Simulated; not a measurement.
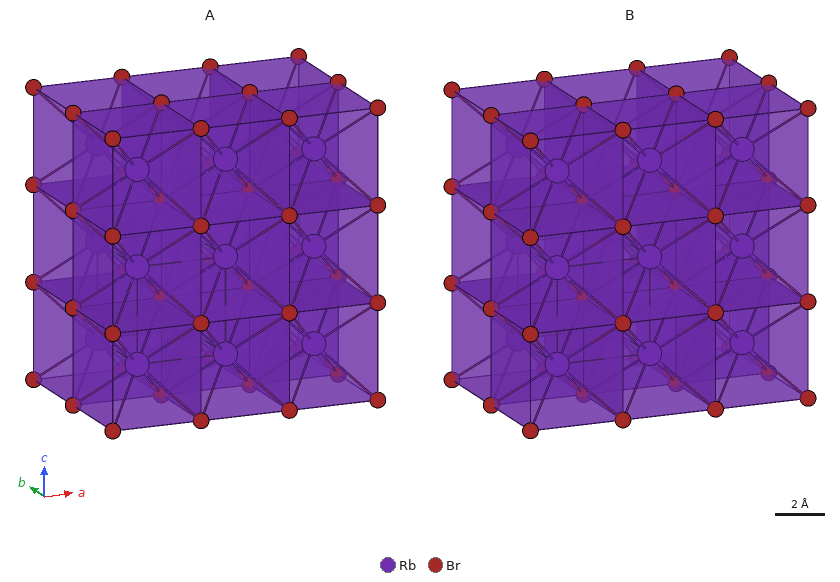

Two geometries of crystalline RbBr (set up in Pm-3m): one is the relaxed structure, the other was perturbed away from it. Style: polyhedral. Shown: the cell of the calculation, repeated 2 × 1 × 2 with one cell outlined, slightly off an axis.

All numbers below come from DFT r2SCAN, scalar-relativistic, plane waves, PAW. Settings: plane-wave cutoff 500 eV; k-point mesh 6 × 6 × 6; occupations gaussian; smearing width 0.02 eV; no spin polarisation.

**Which is the distorted one, and what does the distortion cost?**

Structure A is the perturbed one. Uniaxial strain along a, −4.5 %, is applied. The b and c axes and the atoms are relaxed. The drawn cell changes as follows: a 4.126 → 3.940 Å (−4.5 %), b = c 4.126 → 4.160 Å (+0.8 %); the volume changes by −2.9 %. No atom moves by more than 0.005 Å relative to the cell. Among the bonded contacts that change: Br–Rb 3.573 → 3.540 Å. The space group (tolerance 0.01 Å) goes from Pm-3m (No. 221) to P4/mmm (No. 123). It costs 8.6 meV per atom. Pressure: 0.0 GPa before, 0.6 GPa after. The principal stresses (compression positive) are 1.8 GPa along a and none across it.

Wall times with 2 atoms in the input, where recorded: r2SCAN single point, 2.3 s; r2SCAN cell relaxation, 15 s. They ran on one thread (processor not recorded). Each time covers all that its run computed. The program was a development build.
